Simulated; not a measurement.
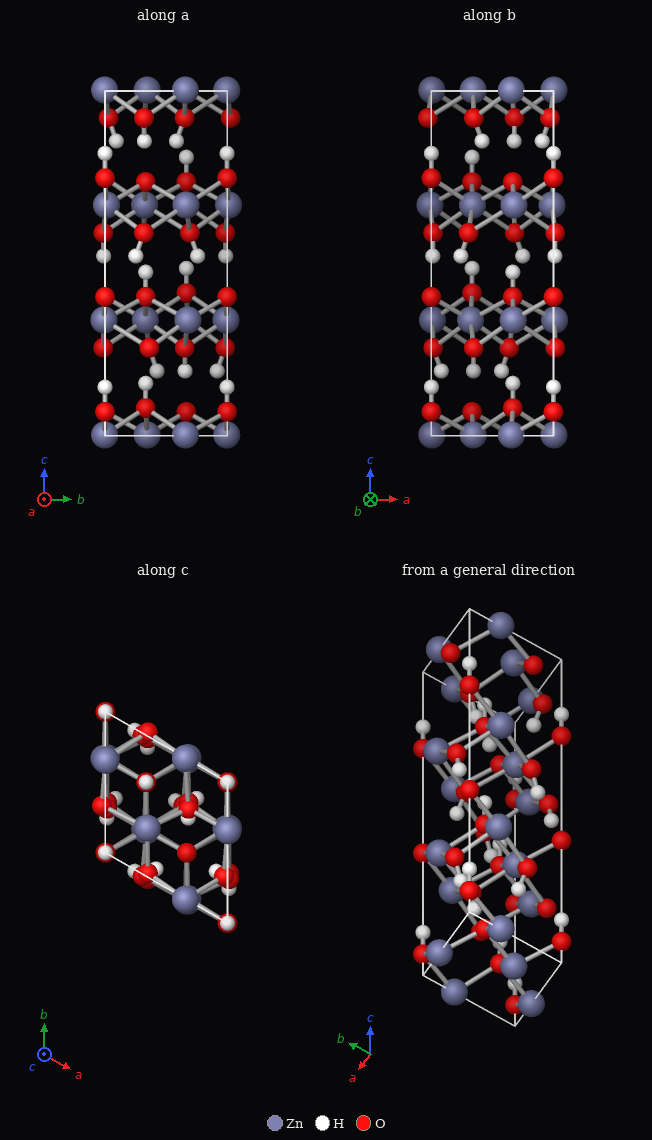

The crystal in a ball-and-stick representation, seen along the a axis, along the b axis, along the c axis and from a general direction. The wireframe shows the conventional unit cell.

The cell measures a = 5.58 Å, b = 5.58 Å, c = 13.64 Å, α = 90.00°, β = 90.00°, γ = 120.00°.

Bonds shown: H–O up to 1.27 Å, O–Zn up to 2.44 Å (cut-off distances).

The composition is Zn3H5O6.

### To which lattice type does it belong?

Rhombohedral (trigonal R) lattice; the crystal system is trigonal.

### What is the coordination of H?

One O at about 1.0 Å.

### What surrounds each Zn atom?

Each Zn has six O in a distorted octahedral arrangement at about 2.0 to 2.3 Å.

### How do the bonded atoms link up through the crystal?

The contacts within bonding distance build Zn3H5O6 layers parallel to (001).

The structure was taken from a structure listed in the Materials Project. Later steps of the study changed the cell or its atoms. It was set up as input for a calculation with the program.

Time and hardware: the PBE+D3(BJ) path search behind this (14 atoms in its input) lasted 10 min of wall time on 4 threads of Arm Neoverse V1, with a peak memory of 2.2 GiB. The host was shared with other jobs. The program was a development build.
